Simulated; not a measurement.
Au

```
CELL_PARAMETERS angstrom
2.85976 0.00000 0.00000
0.00000 5.17914 0.00000
0.00000 0.00000 4.95756
ATOMIC_POSITIONS crystal
Au 0.00000 0.66533 0.75000
Au 0.50000 0.16533 0.75000
Au 0.00000 0.33467 0.25000
Au 0.50000 0.83467 0.25000
```

Space group Cmcm; a structure from a database of computed crystals, not necessarily the ambient phase; computed pressure about −14 GPa in this cell.

Theory: Kohn-Sham DFT of a periodic cell, LDA, built-in PAW.

**What can the converged valence pseudo-density and electron localisation function tell about the bonding?**

Au–Au (3.01 Å): ρ at the midpoint is about 0.23 e/Å³; the ELF is about 0.20 at the midpoint; no localised pair shows between them.

**Does the calculation give a band gap?**

It has no gap at the Fermi level at this level of theory.

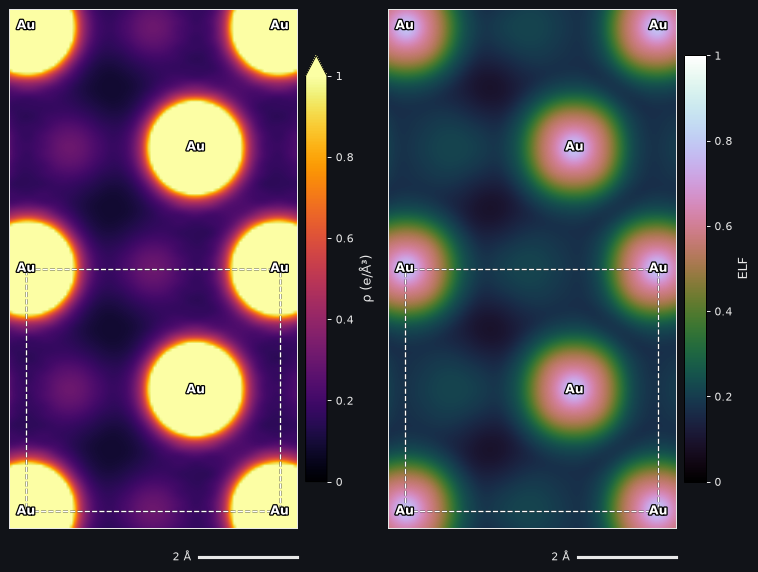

Computed valence pseudo-density and electron localisation function on the (100) plane of the conventional cell, in this order. 

Run time: a run of the LDA single point behind this (2 atoms in its input) took 6.7 s on one thread of Intel Xeon at 2.3 GHz, with a peak memory of 0.41 GiB. The host was shared, and the program was a development build.
